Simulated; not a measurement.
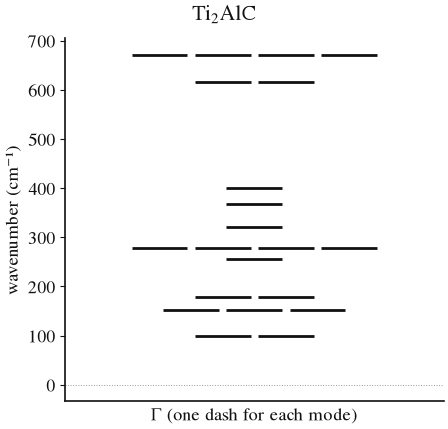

Plotted: zone-centre optical phonon frequencies (the three acoustic modes are left out) for Ti₂AlC, space group P6_3/mmc (No. 194).

Starting cell:
```
Ti Al C
1.0
     3.01301    0.00000    0.00000
    -1.50650    2.60934    0.00000
     0.00000    0.00000   13.52335
Ti Al C
4 2 2
Direct
  0.33333 0.66667 0.08371
  0.66667 0.33333 0.58371
  0.66667 0.33333 0.91629
  0.33333 0.66667 0.41629
  0.33333 0.66667 0.75000
  0.66667 0.33333 0.25000
  0.00000 0.00000 0.00000
  0.00000 0.00000 0.50000
```

Method: harmonic phonon frequencies at the zone centre with atoms at rest in the given cell, without the long-range term of polar modes, the three translations left out, imaginary frequencies are negative; plane waves with PAW datasets, Γ-centred k mesh. Level: LDA, no spin polarisation.

wave cutoff 420 eV; k mesh 12×12×4; occupations Fermi–Dirac; smearing width 0.15 eV; pressure 0 GPa; phonon method linear response.

This calculation gives: highest mode 671.7 cm⁻¹ and lowest optical mode 98.3 cm⁻¹.

Now the cell is expanded by 2.0 % in volume, to 13.56 Å³/atom, with its shape relaxed. What happens?

The highest mode falls from 671.7 to 660.5 cm⁻¹ (−1.7 %) and the lowest optical mode falls from 98.3 to 95.2 cm⁻¹ (−3.2 %). The shift of the highest mode amounts to a Grüneisen parameter of 0.85.

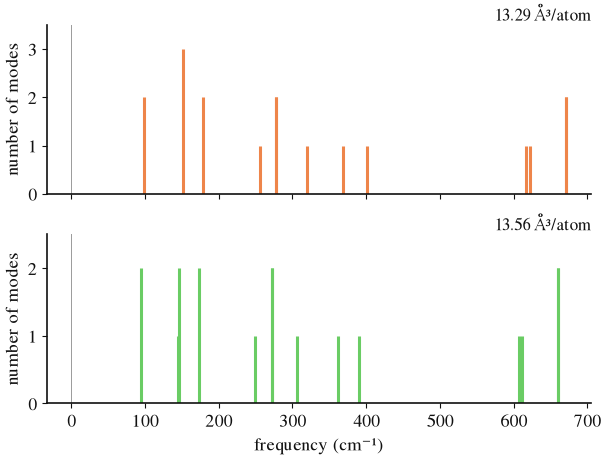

The two results together.

For both, limits of the calculation: metal sensitive to the k mesh.

Run times: of two timed runs behind this (LDA phonon), the shorter needed 1.9 min of wall time and the longer 3.8 min, on 2 threads of AMD EPYC 9R45 (Zen 5) or virtual AMD Turin (Zen 5). Launch command of the longer: `dft run input.yaml --threads 2 --pin off --max-ram 6144MiB --backend cpu --events-out ev --progress --plain --runs-dir out`. The hosts were shared with other jobs. The program was a development build.
